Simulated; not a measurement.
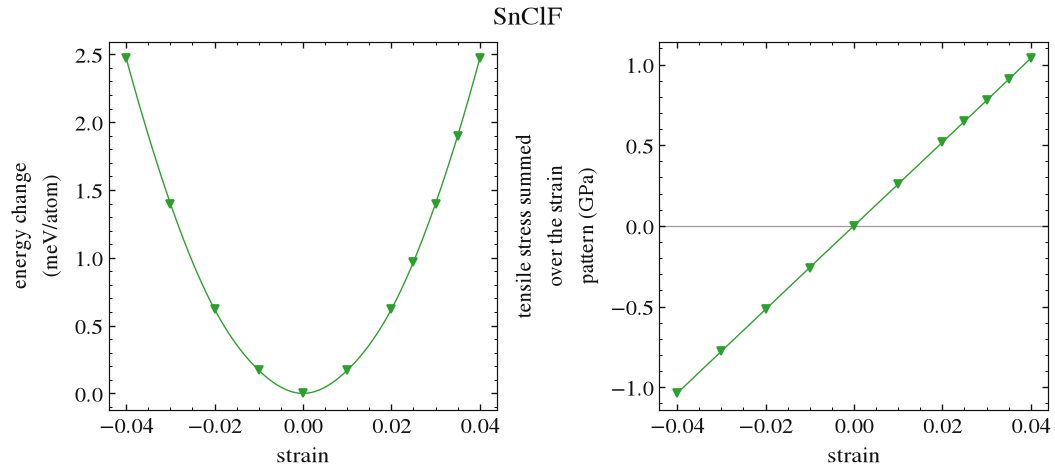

The figure shows the energy change and tensile stress summed over the strain pattern against strain for SnClF, space group P4/nmm (No. 129).

Structure:
```
CELL_PARAMETERS angstrom
3.97126 0.00000 0.00000
0.00000 3.97126 0.00000
0.00000 0.00000 7.24200
ATOMIC_POSITIONS crystal
Sn 0.00000 0.50000 0.79594
Sn 0.50000 0.00000 0.20406
Cl 0.50000 0.00000 0.65124
Cl 0.00000 0.50000 0.34876
F 0.50000 0.50000 0.00000
F 0.00000 0.00000 0.00000
```

How it was computed, with an electronic-structure code: homogeneous strain of a crystal along one Voigt pattern with engineering shear, fractional coordinates fixed, by plane-wave density functional theory with PAW datasets, free energies less that of the undisturbed cell; scalar-relativistic. Level: PBEsol, no spin polarisation.

wave cutoff 420 eV; k mesh 8×8×4; occupations Gaussian; smearing width 0.05 eV; k shift (0, 0, 0) (mesh steps); start relaxed; strain pattern (0, 0, 0, 0, 1, 0) (xx yy zz yz xz xy with engineering shear).

The points at strain −0.03, −0.01, 0.02 and 0.04 follow from computed ones by symmetry.

**Where does the curve of the energy change have its lowest point?**

The lowest computed point is at strain 0.000 (0.00 meV/atom), in a single well.

**How does the tensile stress summed over the strain pattern vary with strain?**

It rises from −1.038 GPa at strain −0.040 to 1.038 GPa at 0.040, and changes sign near 0.000.

**Which elastic constant follows from the slope of the stress, and how large is it?**

The slope of stress against strain at the start, which at zero pressure is the clamped-ion constant C55, is 25.8 GPa.

**What does the calculation give for the second derivative of tensile stress?**

0 GPa.

**What does the calculation give for the tensile stress at start?**

0 GPa.

Timing: 7 of the runs behind this (PBEsol single point; inputs of 6 atoms) took 26 to 37 s of wall time each (median 34 s), on one thread of Intel Xeon at 2.5 GHz (Skylake/Cascade Lake). Launch command: `dft run input.yaml --threads 1 --pin off --max-ram 2560MiB --backend cpu --events-out ev --progress --plain --runs-dir out`. The hosts were shared, and the program was a development build.
